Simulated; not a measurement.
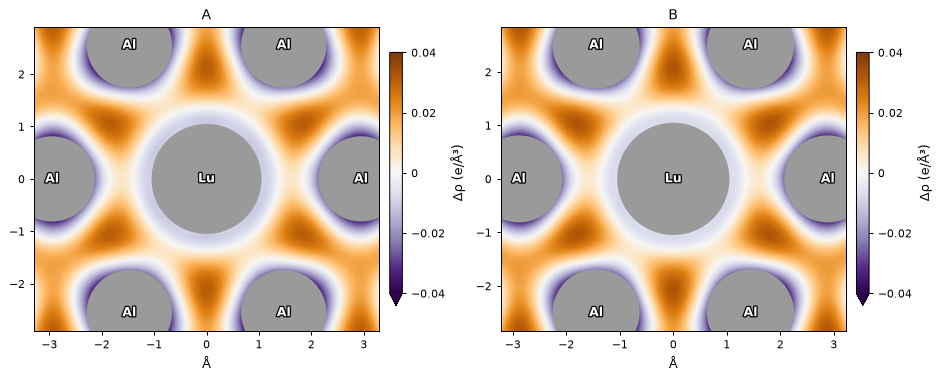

LuAl₃: deformation density on the (111) plane of the conventional cell at two volumes, with the same fractional coordinates and one colour scale. Grey discs cover the cores. Panel B has 94 % of the volume of panel A.

Space group Pm-3m. The cell comes from a database of computed structures, not from a measurement.

Computed with DFT PBE, scalar-relativistic, plane waves, PAW.

### How do bonds, bonding charge and pressure respond to this change of volume?

From A to B, Al–Al goes from 2.95 to 2.89 Å, and Δρ at its midpoint from +0.02 to +0.03 e/Å³.
- From A to B, Al–Lu goes from 2.95 to 2.89 Å, and Δρ at its midpoint stays at about zero.
- The pressure is 1.2 GPa in A and 7.2 GPa in B.
- The rearranged charge is 0.16 e an atom in A and 0.15 e in B.

Of two timed runs behind this (inputs of 4 atoms), the shorter took 28 s of wall time and the longer 29 s, on one thread of Arm Neoverse N1. The hosts were shared, so the times are rough. The program was a development build.
